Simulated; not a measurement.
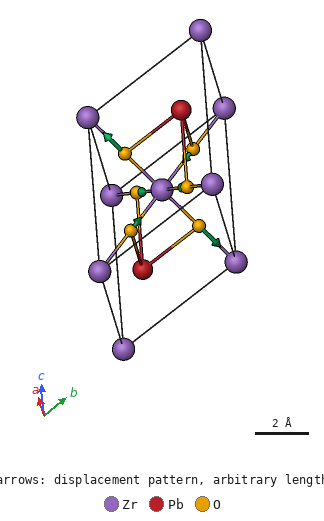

One vibrational mode of solid ZrPbO$_{3}$ at the zone centre of a doubled cell. The green arrows give the relative displacements of the atoms. The picture is a ball-and-stick view of the cell of the calculation, seen from a free direction.

All numbers below come from DFT PBEsol, scalar-relativistic, plane waves, PAW.

Input
```yaml
crystal:
  lattice:
    - [-4.1412871249, 0.0, -4.1412871249]
    - [0.0, -4.1412871249, -4.1412871249]
    - [-4.1412871249, -4.1412871249, 0.0]
  atoms:
    - { symbol: Zr, position: [0.0, 0.0, 0.0] }
    - { symbol: Zr, position: [0.5, 0.5, 0.5] }
    - { symbol: Pb, position: [0.25, 0.25, 0.25] }
    - { symbol: Pb, position: [0.75, 0.75, 0.75] }
    - { symbol: O, position: [0.25, 0.75, 0.25] }
    - { symbol: O, position: [0.75, 0.25, 0.75] }
    - { symbol: O, position: [0.75, 0.75, 0.25] }
    - { symbol: O, position: [0.25, 0.25, 0.75] }
    - { symbol: O, position: [0.75, 0.25, 0.25] }
    - { symbol: O, position: [0.25, 0.75, 0.75] }
basis:
  ecutwfc: 420
kpoints:
  mp_grid: { grid: [6, 6, 6] }
hamiltonian:
  xc: pbesol
scf:
  occupations: { method: gaussian, width: 0.05 }
output:
  eigenvalues: true
phonons:
  method: fd
  supercell: [1, 1, 1]
  amplitude: 0.02
  eigenvectors: true
  dielectric: false
```

Command:
```bash
dft run input.yaml --threads 2 --pin off --max-ram 5120MiB --backend cpu --events-out ev --progress --plain --runs-dir out
```

Frequencies are those without the non-analytic (LO–TO) term.

Give the character and frequency of this mode.

Answer. This is a doubly degenerate mode (one member of the set is drawn) at 593 cm⁻¹, level 9 of 10, counted from below (3 lower levels are imaginary, so the structure is unstable) (the three translations aside). The Zr and Pb atoms stay at rest; atoms of one kind move against one another, with no net shift of their sublattice; it stretches short O–Zr bonds (2.07 Å). It changes sign from one half of the doubled cell to the other: it belongs to the zone boundary, q = (1/2, 1/2, 1/2) in the reciprocal vectors of the undoubled cell.

Timing: the PBEsol phonon run behind this took 1.8 min of wall time on 2 threads of Arm Neoverse V1, with a peak memory of 0.7 GiB. The host was shared, and the program was a development build.
